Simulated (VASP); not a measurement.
## Energy of SnO2 along an even scaling of the cell

System: SnO2 (Fm-3m, 3 atoms in the cell).
Method: Kohn-Sham DFT of a periodic cell, PBE, VASP PAW PBE potentials, recommended, no spin polarisation (VASP 6.6.1).

The 7 runs differ only in the geometry, by an even scaling of the cell at fixed fractional positions. The structure derives from a Materials Project entry.

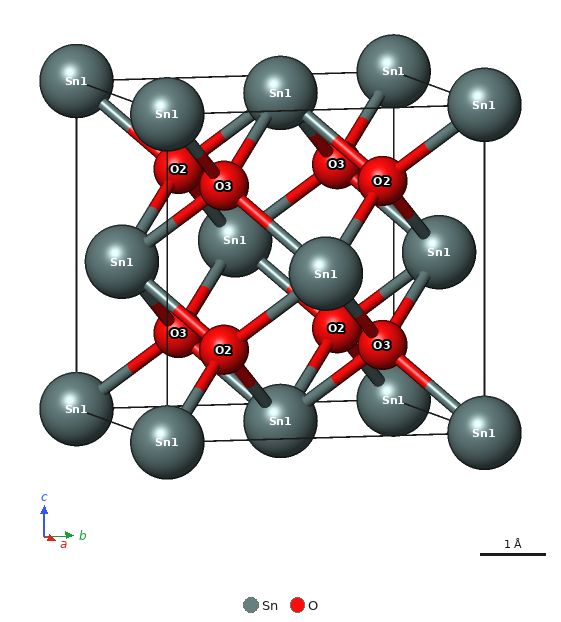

Figure 1. The structure of run 4 (ball-and-stick view of the cell 4 times as large as that of the calculation, set on its symmetry axes, seen slightly off an axis; atoms are numbered from 1 in the order of the input).

**INCAR of run 4**
```
SYSTEM = SnO2
ALGO = Normal ; EDIFF = 1E-7
ENCUT = 520 ; GGA = PE
ISIF = 2 ; ISMEAR = -1
LASPH = .TRUE. ; LCHARG = .FALSE.
LREAL = .FALSE. ; LWAVE = .FALSE.
NBANDS = 20 ; NELM = 100
PREC = Accurate ; SIGMA = 0.05
```

**KPOINTS of run 4**
```
k-points
0
G
  9 9 9
  0 0 0
```

**POSCAR of run 4**
```
SnO2
1.0
    0.0000000000      2.5741500000      2.5741500000
    2.5741500000      0.0000000000      2.5741500000
    2.5741500000      2.5741500000      0.0000000000
Sn O
1 2
Direct
    0.0000000000      0.0000000000      0.0000000000
    0.7500000000      0.7500000000      0.7500000000
    0.2500000000      0.2500000000      0.2500000000
```

Command:
```bash
cat potpaw_PBE.64/Sn_d/POTCAR potpaw_PBE.64/O/POTCAR > POTCAR
mpirun -np 1 vasp_std > vasp.out
```

Run 2 has the same physical settings and fractional positions; its lattice vectors (Å) are:
```
   0.000000    2.539360    2.539360
   2.539360    0.000000    2.539360
   2.539360    2.539360    0.000000
```

**Results, with one run withheld**

| run | volume per atom (Å³) | free energy per atom, from the lowest run given (meV) | pressure (GPa) | gap on the mesh (eV) |
| --- | --- | --- | --- | --- |
| 1 | 10.689 | 28.19 | 13.45 | 0.51 |
| 2 | 10.916 | ? | ? | ? |
| 3 | 11.144 | 3.21 | 4.03 | 0.00 |
| 4 | 11.371 | 0.00 | 0.06 | 0.00 |
| 5 | 11.599 | 2.15 | −3.49 | 0.00 |
| 6 | 11.826 | 9.05 | −6.64 | 0.00 |
| 7 | 12.054 | 20.15 | −9.44 | 0.00 |

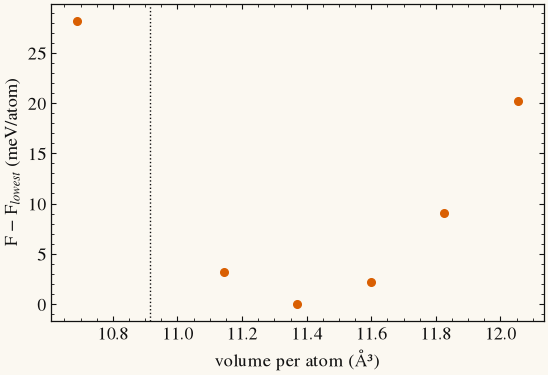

Figure 2. Free energy per atom of the runs given; the dotted line marks run 2.

Fit the runs given and predict run 2.

A cubic polynomial in V^(−2/3) (the Birch–Murnaghan form), fitted to the 6 runs given, misses them by at most 0.02 meV per atom. With x = V^(−2/3) − 0.19705 Å⁻², it reads F = 0.09427 − 376.82 x + 3.7944e+05 x² + 7.3488e+05 x³ (meV per atom). At run 2 it gives 12.37 meV per atom, and the run itself gives 12.38. The slope of the fit gives a pressure −dF/dV of 8.72 GPa there, and the run prints 8.43 GPa. The two needn't agree exactly: the fit is approximate, and the printed stress carries an error of its own. The fit has its minimum at 11.389 Å³ per atom, where V d²F/dV² gives 186 GPa: the bulk modulus at this level, since symmetry fixes the shape and the positions. The gap on the mesh lies between 0.00 eV (run 3) and 0.51 eV (run 1); run 2 has 0.30 eV. These are gaps of this functional on this mesh, which can miss the band edges; they aren't the measured gap.

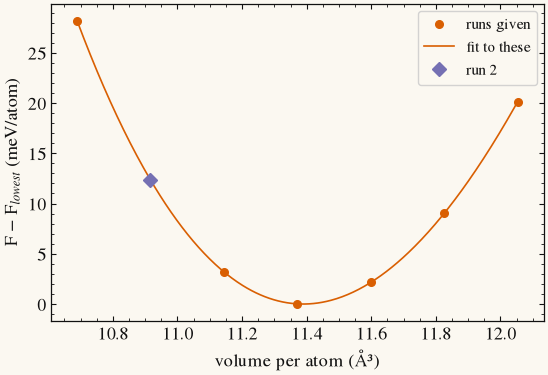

Figure 3. The fit and the withheld run.

**OSZICAR and lines of OUTCAR (run 2)**
```
N       E                     dE             d eps       ncg     rms          rms(c)
DAV:   1     0.244635309720E+03    0.24464E+03   -0.13557E+04  1516   0.203E+03
DAV:   2     0.474387674046E+01   -0.23989E+03   -0.22879E+03  1524   0.504E+02
DAV:   3    -0.203945453110E+02   -0.25138E+02   -0.24882E+02  1632   0.136E+02
DAV:   4    -0.210591200044E+02   -0.66457E+00   -0.66404E+00  1564   0.230E+01
DAV:   5    -0.210736319260E+02   -0.14512E-01   -0.14511E-01  1752   0.352E+00    0.110E+01
DAV:   6    -0.178681866273E+02    0.32054E+01   -0.10973E+01  2136   0.569E+01    0.389E+00
DAV:   7    -0.178951284517E+02   -0.26942E-01   -0.69155E-01  1508   0.593E+00    0.196E+00
DAV:   8    -0.178822193171E+02    0.12909E-01   -0.69543E-02  1568   0.263E+00    0.376E-01
DAV:   9    -0.178799901553E+02    0.22292E-02   -0.12308E-02  2104   0.170E+00    0.831E-02
DAV:  10    -0.178805154523E+02   -0.52530E-03   -0.13969E-03  1528   0.421E-01    0.221E-02
DAV:  11    -0.178805159279E+02   -0.47562E-06   -0.72930E-05  1920   0.142E-01    0.148E-02
DAV:  12    -0.178805172678E+02   -0.13399E-05   -0.86741E-06  1552   0.247E-02    0.608E-03
DAV:  13    -0.178805171066E+02    0.16127E-06   -0.21670E-06  1676   0.132E-02    0.145E-03
DAV:  14    -0.178805171715E+02   -0.64927E-07   -0.11021E-07  1292   0.443E-03
   1 F= -.17880517E+02 E0= -.17880318E+02  d E =-.398078E-03
[... from OUTCAR:]
  free energy    TOTEN  =       -17.88051717 eV
  energy without entropy =      -17.88011909  energy(sigma->0) =      -17.88031813
 E-fermi :   8.1123     XC(G=0): -11.8852     alpha+bet :-15.6092
  free  energy   TOTEN  =       -17.8805171715 eV
  energy  without entropy=      -17.8801190933  energy(sigma->0) =      -17.88031813
```

Wall-clock times with 3 atoms in the input: PBE equation of state (6 runs), 16 to 17 s each; PBE single point, 17 s. They ran on one MPI rank of AMD EPYC 9R45 (Zen 5). Each time covers all that its run computed. The hosts were shared with other jobs, which can slow a run.
